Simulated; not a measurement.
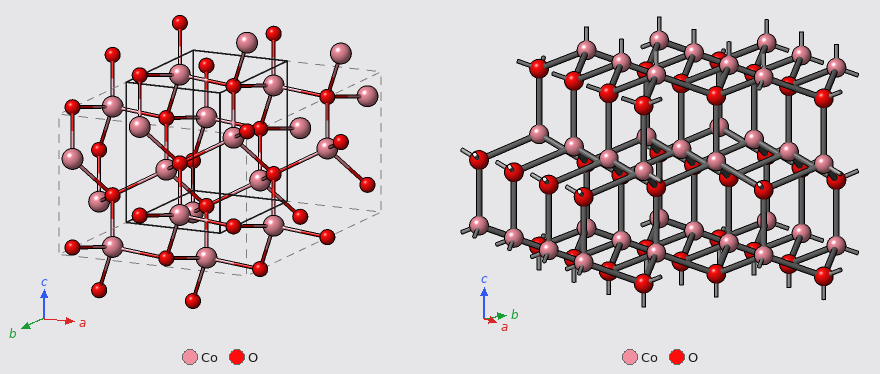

Left: the structure. Right: its underlying net. Nodes are coloured by element. Short stubs are edges that leave the cut-out.

CoO (space group P6_3mc, No. 186). Coordinates: the geometry relaxed with the program, DFT r2SCAN, scalar-relativistic, plane waves, PAW.

Bonds are taken as Co–O below 2.2 Å. Simplification: prune 0- and 1-connected atoms, fold 2-connected ones into links.

The result is a uninodal 4-connected, three-periodic net: Co and O are 4-connected nodes. It is the lon net, known from lonsdaleite, wurtzite and tridymite. It is a single net, without interpenetration.

```tsv
node	links	point symbol	coordination sequence
Co and O	4	6⁶	4 12 25 44 67 96 130 170 214 264
```

Timing: a run of the r2SCAN cell relaxation behind this (4 atoms in its input) took 4.8 min of wall time on one thread of Arm Neoverse V2. The host was shared, and the program was a development build.
